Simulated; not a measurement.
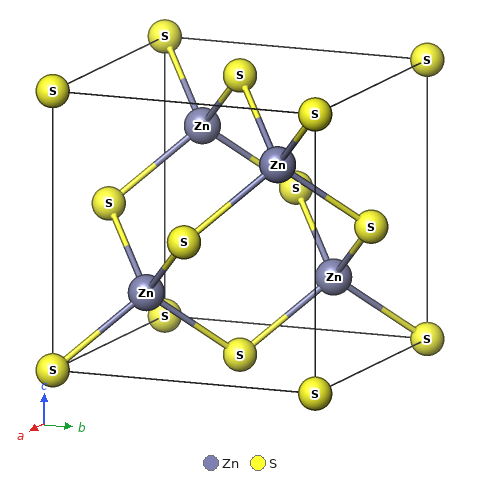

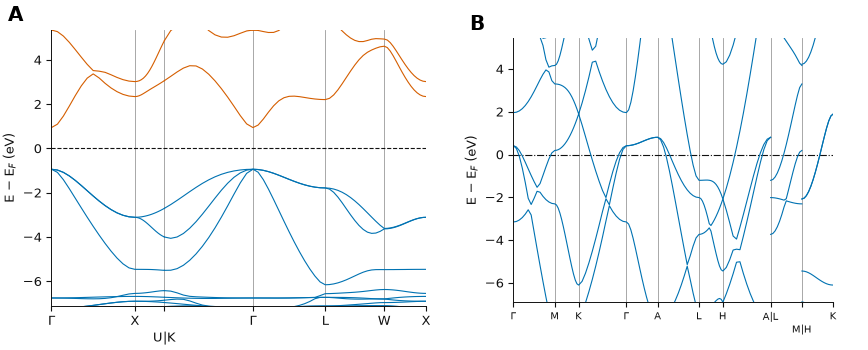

The first picture shows a structure, the second two computed band structures of different materials (energies from the Fermi level, put mid-gap where there is a gap). The structure was calculated with DFT PBEsol, scalar-relativistic, plane waves, PAW, no spin polarisation.

Which plot belongs to the structure shown?

Answer. A. The structure is ZnS, space group F-43m, 2 atoms in the cell, and the calculation gives a gap of 1.9 eV. The other plot: B is MgB2, space group P6/mmm (No. 191), 3 atoms in the cell (r2SCAN, metal).

Of two timed runs behind this, the shorter took 26 s of wall time and the longer 43 s, on one thread of Arm Neoverse V2 or Intel Xeon Platinum 8488C (Sapphire Rapids). Shared hosts; development build.
